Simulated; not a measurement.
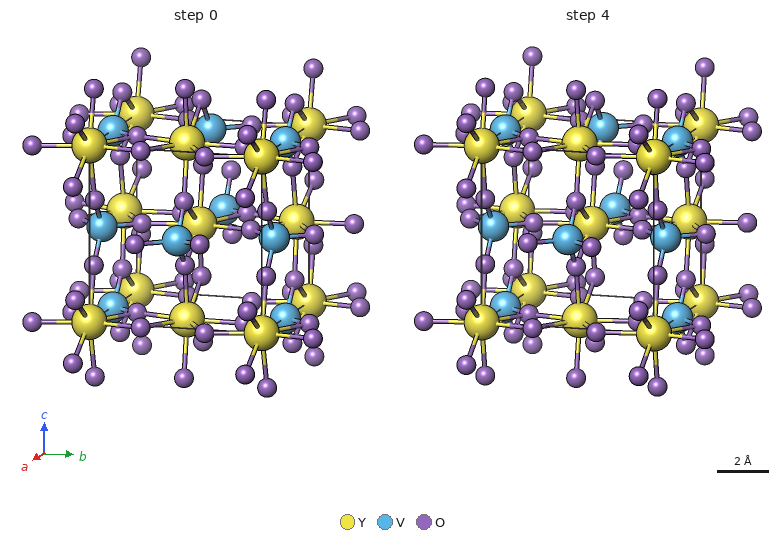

The structure of a crystal of YVO4 (set up in P1) before (left) and after (right) a relaxation, at one scale.

Style: ball-and-stick. Shown: the cell of the calculation, slightly off an axis.

Level of theory: DFT PBEsol, scalar-relativistic, plane waves, PAW. Set-up: plane-wave cutoff 420 eV; k-point mesh 2 × 2 × 2; occupations gaussian; smearing width 0.02 eV; mesh shifted by (0.5, 0.5, 0.5); no spin polarisation; atoms relaxed in a fixed cell; force threshold 0.03 eV/Å; at most 25 steps.

Q: Summarise the run.

A: The largest moves, 0.11 Å, are those of O atoms. Largest moves by element: O 0.11 Å, V 0.08 Å, Y 0.04 Å. The cell doesn't change. Among the contacts that change: O–Y 2.311 → 2.417 Å, O–V 1.614 → 1.706 Å, O–V 1.781 → 1.706 Å, O–Y 2.357 → 2.290 Å. Bond angles that change, for instance: O–V–O 123.0° → 114.1°, Y–O–V 144.5° → 152.1°, O–V–O 108.3° → 114.1°. The space group (tolerance 0.01 Å) goes from P1 (No. 1) to I4_1/amd (No. 141). The energy falls by 34.7 meV per atom in 3 accepted moves (4 points after the start). The largest force component goes from 3 to 0.00076 eV/Å. 1 step only repeated the SCF at the same geometry. The run took 18 s on 8 threads of Arm Neoverse V1, with other jobs on the host, peak memory 1 GiB.
